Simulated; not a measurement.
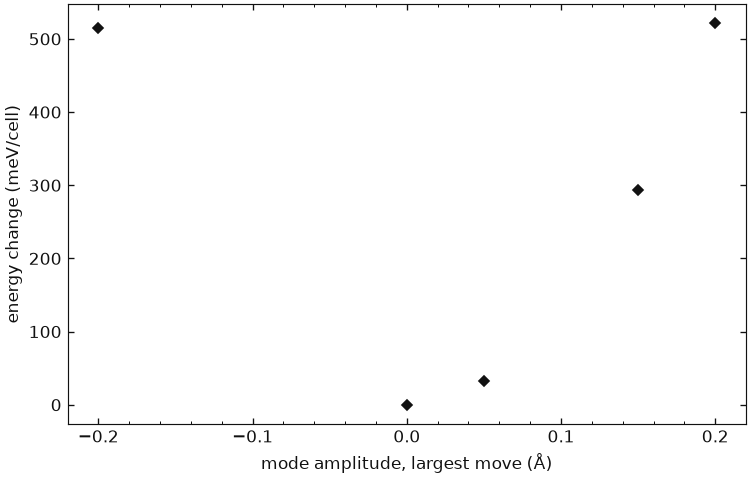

The picture above shows the energy change against mode amplitude for Te₂Mo, space group P-3m1 (No. 164).

The given structure:
```yaml
crystal:
  lattice:
    - [3.46993, 0.00000, 0.00000]
    - [-1.73496, 3.00505, 0.00000]
    - [0.00000, 0.00000, 25.12851]
  atoms:
    - { symbol: Te, position: [0.33333, 0.66667, 0.06521] }
    - { symbol: Te, position: [0.66667, 0.33333, 0.79189] }
    - { symbol: Te, position: [0.66667, 0.33333, 0.93479] }
    - { symbol: Te, position: [0.33333, 0.66667, 0.20811] }
    - { symbol: Mo, position: [0.33333, 0.66667, 0.86323] }
    - { symbol: Mo, position: [0.66667, 0.33333, 0.13677] }
```

Displacement pattern for amplitude 1 (x, y, z for each atom, in the order of the cell):
```json
{"atom": "Te1", "x": "-0.71", "y": "-0.71", "z": "0.00"}
{"atom": "Te2", "x": "-0.67", "y": "-0.67", "z": "0.00"}
{"atom": "Te3", "x": "0.71", "y": "0.71", "z": "0.00"}
{"atom": "Te4", "x": "0.67", "y": "0.67", "z": "0.00"}
{"atom": "Mo5", "x": "0.00", "y": "0.00", "z": "0.00"}
{"atom": "Mo6", "x": "0.00", "y": "0.00", "z": "0.00"}
```

Computed with an electronic-structure code: a normal mode of the cell frozen into a crystal at growing amplitude, by plane-wave density functional theory with PAW datasets, free energies less that of the undisturbed cell; scalar-relativistic. Level: LDA, no spin polarisation.

- wave cutoff: 420 eV
- k mesh: 12×12×2
- occupations: Gaussian
- smearing width: 0.05 eV
- k shift: (0, 0, 0) (mesh steps)
- start: relaxed

The point at mode amplitude −0.10 Å is left out of the plot. What does the calculation give there?

```json
{"mode amplitude, largest move (Å)": "-0.10", "energy change (meV/cell)": "129.6"}
```

Run times: 6 of the runs behind this (LDA single point; inputs of 6 atoms) needed 20 to 59 s of wall time each (median 57 s), on 2 threads of AMD EPYC 7R43 (Zen 3). Launch command: `dft run input.yaml --threads 2 --pin off --max-ram 5120MiB --backend cpu --events-out ev --progress --plain --runs-dir out`. The hosts were shared, so the times are rough. The program was a development build.
